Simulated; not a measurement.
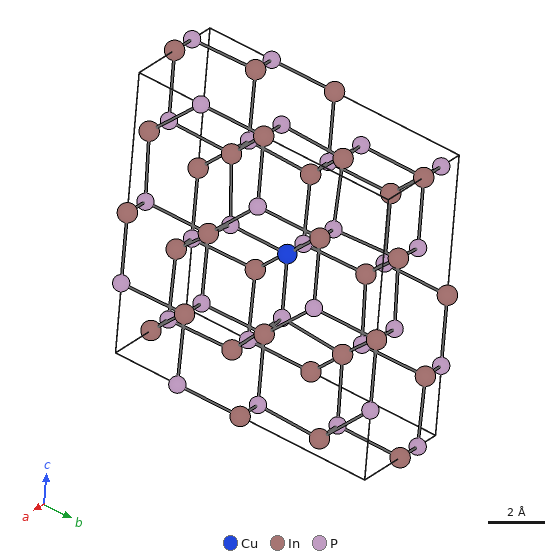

The image is a ball-and-stick drawing of a crystal, viewed slightly off an axis. The supercell is drawn as a box. The host is InP, in a cell of 32 sites, and the cell is neutral.

> What defect is present?

Copper on an indium site (a substitutional impurity). It is bonded to four P in a tetrahedral arrangement at about 2.4 Å.

Method used: DFT PBE, scalar-relativistic, plane waves, PAW. It ran with a basis cut at 420 eV, k-points on a 2×2×2 grid, Gaussian smearing of 0.02 eV, collinear spins.

> Is a magnetic moment found?

Yes, 2.0 μB in the cell.

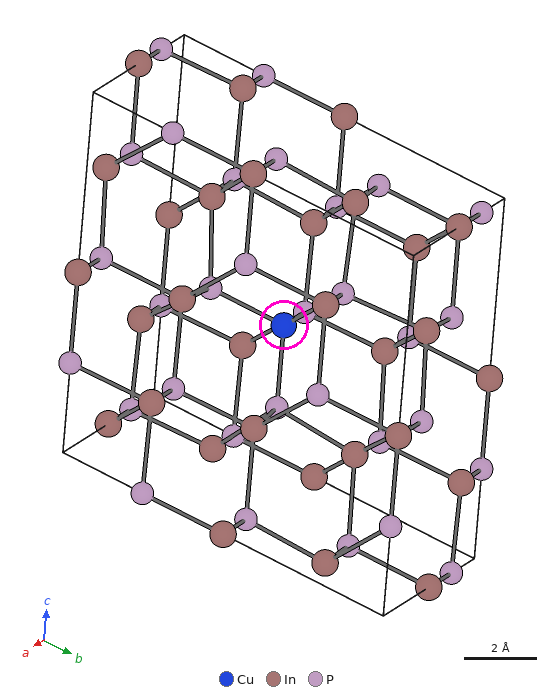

The same cell with a ring at the defect's site.

The atoms were relaxed in the host's cell with DFT PBE, scalar-relativistic, plane waves, PAW.

Timing: the PBE relaxation behind this (32 atoms in its input) took 2 min of wall time on 4 threads of Arm Neoverse V1, with a peak memory of 3 GiB. The machine was shared, and the program was a development build.
